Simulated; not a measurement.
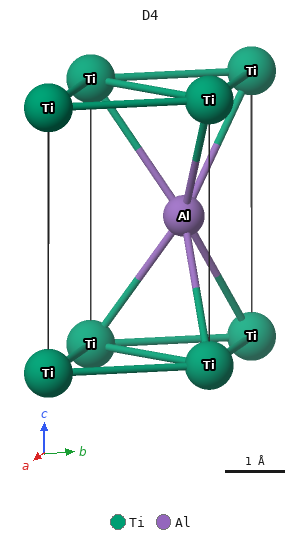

Crystalline TiAl (set up in P-6m2), relaxed (cell and atoms) with several dispersion corrections. The picture shows the result with D4. The picture is a ball-and-stick view of the cell of the calculation, seen slightly off an axis.

Computed with an electronic-structure code: PBEsol, built-in PAW. Set-up: plane-wave cutoff 420 eV; k-point mesh 11 × 11 × 6; occupations fermi-dirac; smearing width 0.05 eV; no spin polarisation; cell and atoms relaxed; force threshold 0.01 eV/Å.

```json
{"dispersion correction": "D4", "volume (Å³/atom)": "16.006", "a (Å)": "2.836", "c (Å)": "4.596"}
{"dispersion correction": "D3(BJ)", "volume (Å³/atom)": "?", "a (Å)": "?", "c (Å)": "?"}
{"dispersion correction": "D3(BJ)-ATM", "volume (Å³/atom)": "15.662", "a (Å)": "2.812", "c (Å)": "4.575"}
{"dispersion correction": "none", "volume (Å³/atom)": "16.233", "a (Å)": "2.851", "c (Å)": "4.613"}
```

Estimate the missing row from the others, and compare with the calculation.

With D3(BJ) the volume is the smallest of the series, below D3(BJ)-ATM (15.662). The calculation gives 15.549 Å³/atom (a = 2.804 Å, c = 4.568 Å). In order of volume: D3(BJ) < D3(BJ)-ATM < D4 < none; the spread is 4.4 %.

Whether another phase lies lower wasn't checked.

Cost: 4 timed runs behind this (inputs of 2 atoms) took 6.3 to 10 s of wall time each, on 2 threads of Arm Neoverse V2. Among them: PBEsol cell relaxation, 6.3 s; PBEsol+D4 cell relaxation, 7.5 s; PBEsol+D3(BJ) cell relaxation, 7.9 s. Each time covers all that its run computed. The hosts were shared, and the program was a development build.
